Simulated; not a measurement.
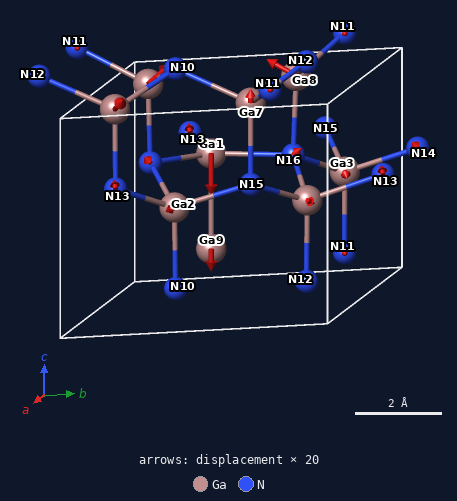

This is a relaxation of a defect cell of composition Ga$_{9}$N$_{7}$ (cell charge −1). The starting structure is drawn; red arrows show the displacements, 20 times their true length.

Style: ball-and-stick. Shown: the cell of the calculation, reduced to other axes, slightly off an axis. Lengths and directions refer to the drawn axes.

Case: Ga on a N site (b), charge -1, atoms relaxed at the host's cell.

These are results of DFT PBE, scalar-relativistic, plane waves, PAW, not measurements.

Input
```yaml
crystal:
  lattice:
    - [0.0, 0.0, -5.2431684262]
    - [6.4367416346, 1.0e-10, 0.0]
    - [-3.2183708173, -5.5743817732, 0.0]
  atoms:
    - { symbol: Ga, position: [0.6048574403, 0.1666666667, 0.3333333333], spin: 0.2 }
    - { symbol: Ga, position: [0.4879511502, 0.6677741054, 0.3355482108] }
    - { symbol: Ga, position: [0.4879511502, 0.1644517892, 0.8322258946] }
    - { symbol: Ga, position: [0.4879511502, 0.6677741054, 0.8322258946] }
    - { symbol: Ga, position: [-0.0188175469, 0.7976964334, 0.1488482167], spin: 0.2 }
    - { symbol: Ga, position: [-0.0188175469, 0.3511517833, 0.1488482167], spin: 0.2 }
    - { symbol: Ga, position: [-0.0146360618, 0.8333333333, 0.6666666667] }
    - { symbol: Ga, position: [-0.0188175469, 0.3511517833, 0.7023035666], spin: 0.2 }
    - { symbol: Ga, position: [0.1703812111, 0.1666666667, 0.3333333333], spin: 0.2 }
    - { symbol: "N", position: [0.1190136261, 0.670179274, 0.340358548] }
    - { symbol: "N", position: [0.1190136261, 0.159641452, 0.829820726] }
    - { symbol: "N", position: [0.1190136261, 0.670179274, 0.829820726] }
    - { symbol: "N", position: [0.6204861658, 0.8104894392, 0.1552447196] }
    - { symbol: "N", position: [0.6204861658, 0.3447552804, 0.1552447196] }
    - { symbol: "N", position: [0.6134972248, 0.8333333333, 0.6666666667] }
    - { symbol: "N", position: [0.6204861658, 0.3447552804, 0.6895105608] }
  host:
    lattice:
      - [3.2183708173, 0.0, 0.0]
      - [-1.6091854087, 2.7871908866, 0.0]
      - [0.0, 0.0, 5.2431684262]
    atoms:
      - { symbol: Ga, position: [0.6666666667, 0.3333333333, 0.4991348648] }
      - { symbol: Ga, position: [0.3333333333, 0.6666666667, 0.9991348648] }
      - { symbol: "N", position: [0.6666666667, 0.3333333333, 0.8758651352] }
      - { symbol: "N", position: [0.3333333333, 0.6666666667, 0.3758651352] }
total_charge: -1
basis:
  ecutwfc: 420
  xc_grid: 2
kpoints:
  mp_grid: { grid: [3, 3, 3], shift: [0.0, 0.0, 0.0] }
hamiltonian:
  xc: pbe
scf:
  occupations: { method: gaussian, width: 0.01 }
output:
  forces: true
  stress: false
  eigenvalues: true
  populations: true
  charged_corrections:
    defect_position: [0.12413486, 0.16666667, 0.33333333]
    epsilon: [[10.4928, 0.0, 0.0], [0.0, 10.4928, 0.0], [0.0, 0.0, 11.6882]]
  write_density: true
  write_potential: true
  elf: true
  volumetric_format: npy
magnetization:
  spin_polarized: true
relax:
  adjacent_minimum: "off"
  f_tol: 0.025
  max_steps: 45
```

Run as
```bash
dft run input.yaml --threads 4 --pin off --max-ram 8192MiB --backend cpu --events-out ev --progress --plain --runs-dir out
```

### What did the optimiser do to the structure, and how much energy did it gain?

The largest move is that of Ga1, 0.050 Å along −c. By element the largest moves are Ga 0.050 Å, N 0.013 Å. The cell doesn't change. Near-neighbour distances that change, for instance: Ga5–Ga9 2.284 → 2.231 Å, Ga1–Ga9 2.278 → 2.255 Å, Ga2–N15 1.960 → 1.973 Å, Ga7–N15 1.950 → 1.963 Å. Among the angles between lasting bonds that change: Ga5–N10–Ga6 96.2° → 98.7°. After 3 geometry steps the energy has fallen by 84.5 meV per cell of the calculation. Largest force component: 0.84 eV/Å at the start, 0.019 eV/Å at the end.

Limits of the set-up: the k-point mesh may be coarse for a cell with partly filled bands; the periodic images lie only 5.2 Å apart, so the values are limited by the cell's size; the cell is charged, on a uniform background, and energies carry no finite-size correction.

Run time: a run of the PBE relaxation behind this (16 atoms in its input) needed 42 s of wall time on 4 threads of Arm Neoverse V2, with a peak memory of 0.75 GiB. The machine was shared, and the program was a development build.
